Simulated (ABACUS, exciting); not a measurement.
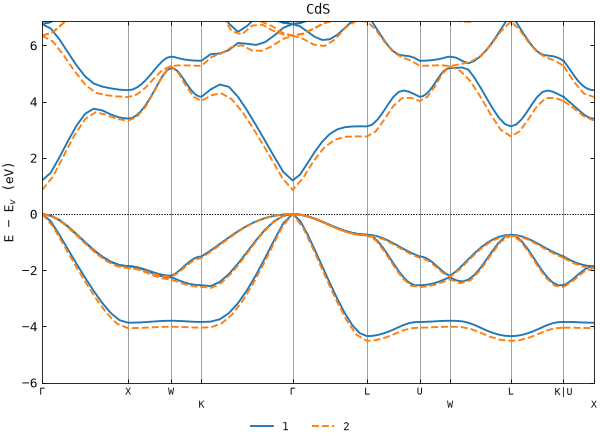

Band structures of zincblende CdS, space group F-43m, 2 atoms in the primitive cell (cubic a = 5.833 Å), by two methods on the same cell. Each is counted from its own valence-band top.

### Which curve is which? The methods: TM (ABACUS), LDA (exciting).

1 is TM (ABACUS); 2 is LDA (exciting). TM (ABACUS) gives a gap of 1.20 eV along the path and LDA (exciting) gives a gap of 0.86 eV along the path.

Settings. TM (ABACUS): SG15 ONCV 1.2 PBE, no spin polarisation, no spin-orbit coupling, 1619 eV cutoff, Fermi-Dirac smearing of 0.05 eV (ABACUS 3.10.1). LDA (exciting): LDA with TS dispersion, all-electron LAPW+lo, shipped species files, valence relativity iora*, no spin polarisation, no spin-orbit coupling, 8×8×8 k mesh, Methfessel-Paxton smearing of 0.027 eV (exciting).

The two runs differ in program as well. The usual form of CdS is wurtzite, though both occur. LDA, GGA and most meta-GGA functionals understate gaps. TM (ABACUS): the density is read from an earlier self-consistent run, whose mesh may be coarse. TM (ABACUS): the potentials were made for another functional.

Wall-clock times with 2 atoms in the input: ABACUS, 2.3 min on 4 MPI ranks, on Intel Xeon Platinum 8488C (Sapphire Rapids). The hosts were shared, so the times are rough.
